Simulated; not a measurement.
## Run report: Al18H2O, geometry relaxation (part 6 of 6)

Al18H2O (slab, 42 atoms in the cell); DFT PBE+D3(BJ), scalar-relativistic, plane waves, PAW, no spin polarisation; cutoff 420 eV, 3×3×1 k-mesh, Gaussian smearing of 0.1 eV. The structure derives from an entry of the Crystallography Open Database. The input holds or restrains some coordinates. It belongs to a series of runs on one base structure; here: 2 H2O a cell, flat, over a top Al site.

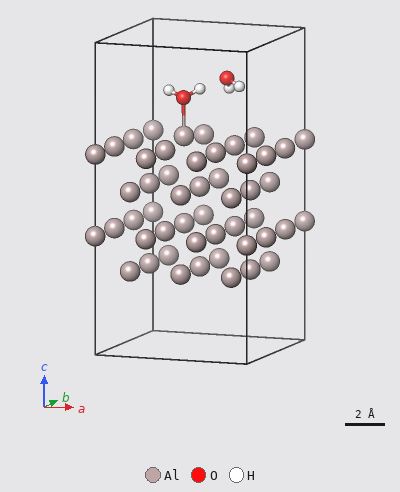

The geometry at step 45 of the log (ball-and-stick view of the cell of the calculation, with the vacuum cut short, seen slightly off an axis).

Trajectory as extended XYZ, continued:
```
42
Lattice="8.4486 0.0000 0.0000 0.0000 8.4486 0.0000 0.0000 0.0000 23.9741" Properties=species:S:1:pos:R:3:forces:R:3 step=43 energy=-20550.08330
Al    1.4081    1.4081    8.0000   -0.0054   0.0058  -0.4364
Al    1.4081    4.2243    8.0000   -0.0183  -0.0126  -0.4489
Al    1.4081    7.0405    8.0000   -0.0182   0.0105  -0.4377
Al    4.2243    1.4081    8.0000    0.0011   0.0013  -0.4359
Al    4.2243    4.2243    8.0000    0.0169  -0.0133  -0.4521
Al    4.2243    7.0405    8.0000    0.0151   0.0138  -0.4411
Al    7.0405    1.4081    8.0000    0.0037  -0.0014  -0.4223
Al    7.0405    4.2243    8.0000    0.0007   0.0005  -0.4290
Al    7.0405    7.0405    8.0000    0.0001   0.0020  -0.4251
Al    2.8162    2.8162    9.9914   -0.0061  -0.0241   0.4054
Al    2.8162    5.6324    9.9914   -0.0089  -0.0010   0.4550
Al    2.8162    0.0000    9.9914   -0.0053   0.0177   0.4210
Al    5.6324    2.8162    9.9914   -0.0078   0.0171   0.4397
Al    5.6324    5.6324    9.9914    0.0257  -0.0030   0.4185
Al    5.6324    0.0000    9.9914   -0.0140  -0.0194   0.4524
Al    0.0000    2.8162    9.9914    0.0150   0.0178   0.4405
Al    0.0000    5.6324    9.9914   -0.0152   0.0003   0.4253
Al    0.0000    0.0000    9.9914    0.0172  -0.0212   0.4533
Al    4.2108    4.2290   12.2107    0.0004   0.0008   0.0022
Al    4.2131    7.0223   12.2159    0.0000  -0.0008   0.0022
Al    4.2255    1.4088   12.1764    0.0001   0.0016   0.0013
Al    7.0382    4.2166   12.1888    0.0028   0.0003   0.0043
Al    7.0475    7.0337   12.1856    0.0029  -0.0004   0.0038
Al    7.0479    1.4077   12.1889    0.0011   0.0012   0.0023
Al    1.4180    4.2278   12.2204   -0.0018  -0.0011   0.0028
Al    1.4233    7.0168   12.2284   -0.0018   0.0015   0.0020
Al    1.4075    1.4012   12.1845   -0.0006   0.0015   0.0017
Al    5.6178    5.6253   14.2522    0.0015  -0.0005  -0.0015
Al    5.6501    0.0059   14.2511    0.0016   0.0005  -0.0026
Al    5.6334    2.8126   14.2949    0.0013   0.0015   0.0008
Al   -0.0184    5.6202   14.2608   -0.0040   0.0015  -0.0026
Al    0.0122   -0.0120   14.3050   -0.0004   0.0009  -0.0001
Al   -0.0011    2.8013   14.2960   -0.0002   0.0007  -0.0006
Al    2.8072    5.6073   14.5833    0.0033   0.0001   0.0052
Al    2.8265    0.0094   14.2386    0.0000   0.0013  -0.0017
Al    2.8175    2.8078   14.2605    0.0019  -0.0004   0.0005
O     4.5265   -1.0403   17.4575    0.0448  -0.0203  -0.0286
H     4.3722   -0.2938   16.8354    0.0049  -0.0144   0.0068
H     5.3559   -1.4241   17.1044   -0.0529   0.0316   0.0234
O    11.1981    5.6836   16.5977   -0.0053   0.0015  -0.0020
H    10.3022    5.9251   16.8993    0.0073  -0.0014   0.0006
H    11.8587    6.3573   16.9955   -0.0027   0.0017  -0.0028
42
Lattice="8.4486 0.0000 0.0000 0.0000 8.4486 0.0000 0.0000 0.0000 23.9741" Properties=species:S:1:pos:R:3:forces:R:3 step=45 energy=-20550.08350
Al    1.4081    1.4081    8.0000   -0.0054   0.0057  -0.4356
Al    1.4081    4.2243    8.0000   -0.0185  -0.0128  -0.4479
Al    1.4081    7.0405    8.0000   -0.0183   0.0103  -0.4371
Al    4.2243    1.4081    8.0000    0.0006   0.0009  -0.4355
Al    4.2243    4.2243    8.0000    0.0166  -0.0135  -0.4516
Al    4.2243    7.0405    8.0000    0.0148   0.0138  -0.4409
Al    7.0405    1.4081    8.0000    0.0035  -0.0017  -0.4220
Al    7.0405    4.2243    8.0000    0.0006   0.0004  -0.4285
Al    7.0405    7.0405    8.0000    0.0000   0.0017  -0.4249
Al    2.8162    2.8162    9.9914   -0.0064  -0.0227   0.4084
Al    2.8162    5.6324    9.9914   -0.0088  -0.0010   0.4589
Al    2.8162    0.0000    9.9914   -0.0049   0.0183   0.4241
Al    5.6324    2.8162    9.9914   -0.0066   0.0185   0.4431
Al    5.6324    5.6324    9.9914    0.0266  -0.0028   0.4222
Al    5.6324    0.0000    9.9914   -0.0134  -0.0192   0.4559
Al    0.0000    2.8162    9.9914    0.0155   0.0189   0.4429
Al    0.0000    5.6324    9.9914   -0.0147   0.0000   0.4288
Al    0.0000    0.0000    9.9914    0.0175  -0.0202   0.4560
Al    4.2131    4.2311   12.2122    0.0003   0.0009  -0.0028
Al    4.2148    7.0241   12.2167   -0.0008  -0.0004  -0.0037
Al    4.2274    1.4116   12.1771    0.0012   0.0007  -0.0028
Al    7.0413    4.2191   12.1908    0.0002  -0.0004  -0.0028
Al    7.0501    7.0358   12.1871    0.0002   0.0014  -0.0042
Al    7.0505    1.4106   12.1898   -0.0001   0.0005  -0.0015
Al    1.4201    4.2303   12.2232    0.0006   0.0009  -0.0022
Al    1.4243    7.0196   12.2295    0.0018   0.0000  -0.0014
Al    1.4092    1.4045   12.1854    0.0006   0.0003  -0.0013
Al    5.6202    5.6280   14.2516   -0.0030   0.0027   0.0055
Al    5.6529    0.0091   14.2490   -0.0018  -0.0010   0.0066
Al    5.6374    2.8160   14.2969   -0.0002  -0.0007  -0.0009
Al   -0.0171    5.6243   14.2632   -0.0017   0.0008  -0.0030
Al    0.0147   -0.0079   14.3064   -0.0006   0.0006  -0.0007
Al    0.0027    2.8051   14.2982   -0.0007  -0.0009  -0.0009
Al    2.8086    5.6085   14.5850    0.0049   0.0035  -0.0014
Al    2.8286    0.0119   14.2374    0.0017  -0.0020   0.0032
Al    2.8216    2.8096   14.2626    0.0005  -0.0012  -0.0014
O     4.5138   -1.0282   17.4608    0.0246  -0.0064  -0.0212
H     4.3661   -0.2924   16.8242   -0.0018  -0.0040   0.0040
H     5.3514   -1.4106   17.1293   -0.0228   0.0117   0.0148
O    11.2011    5.6842   16.5977   -0.0022   0.0065   0.0062
H    10.3045    5.9185   16.9025    0.0036  -0.0029  -0.0025
H    11.8576    6.3626   16.9954   -0.0035  -0.0050  -0.0022
```

Summary:

| quantity | value |
| --- | --- |
| outcome | converged under the restraints of the input |
| electrons treated | 124 |
| free energy | −20550.0835 eV |
| work function, top face | 3.78 eV |
| work function, bottom face | 4.36 eV |
| Fermi energy | 0.362 eV |
| gap on the k-point mesh | none (metallic) |
| final volume | 1711.26 Å³ |
| work function (upper face) | 3.78 eV |
| largest force (length of the vector) at the end, held atoms and coordinates included | 0.459 eV/Å |
| hardware | 4 threads of Intel Xeon (Granite Rapids), 192 GiB of memory available, shared host |
| wall time | 13 min (CPU time 50 min) |
| peak memory | 3.7 GiB |

The program warns: the exchange-correlation potential is rough where the density is thin.
